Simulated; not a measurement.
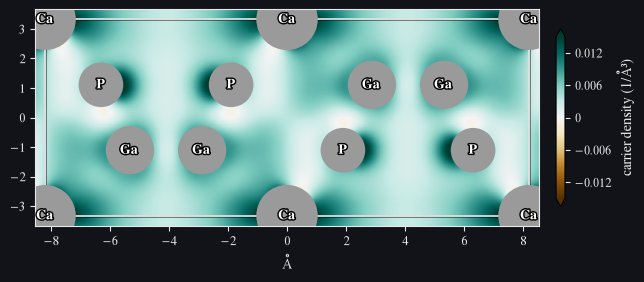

CaGa$_{2}$P$_{2}$. Where the extra electron sits when 0.5 electron is added to the 10-atom cell of the calculation (uniform compensating background, atoms fixed); the change of density for each carrier, counted positive where the carrier is: a map on the (110) plane of the conventional cell, with grey discs over the atomic cores. Cores are masked to 1.0 Å (Ca), 0.8 Å (Ga) and 0.8 Å (P).

Space group P6_3/mmc. The cell comes from a database of computed structures, not from a measurement.

The calculation used DFT PBE, scalar-relativistic, plane waves, PAW.

Core electrons are frozen (PAW), so the fields are smoothed inside the atomic spheres.

Question: Describe the change of density.

Answer: Summed over atomic cells sized by the Bader volumes, the added electron divides as P about 50 %, Ga about 30 % and Ca about 20 %; these cells fill 15 % (Ca), 35 % (Ga) and 55 % (P) of the volume, so no element is strongly preferred.
Over the whole cell, outside the cores, it is densest at the edge of the masked core of P.
The counter-flow of charge adds up to under 0.1 e for each carrier.
These are shares of the net change, screening included; the states that take the carrier can be more concentrated.

Run times: of two timed runs behind this (inputs of 10 atoms), the shorter needed 68 s of wall time and the longer 77 s, on 2 threads of Intel Xeon at 2.7 GHz. Launch command: `dft run input.yaml --threads 2 --pin off --max-ram 4096MiB --backend cpu --events-out ev --progress --plain --runs-dir out`. The hosts were shared with other jobs. The program was a development build.
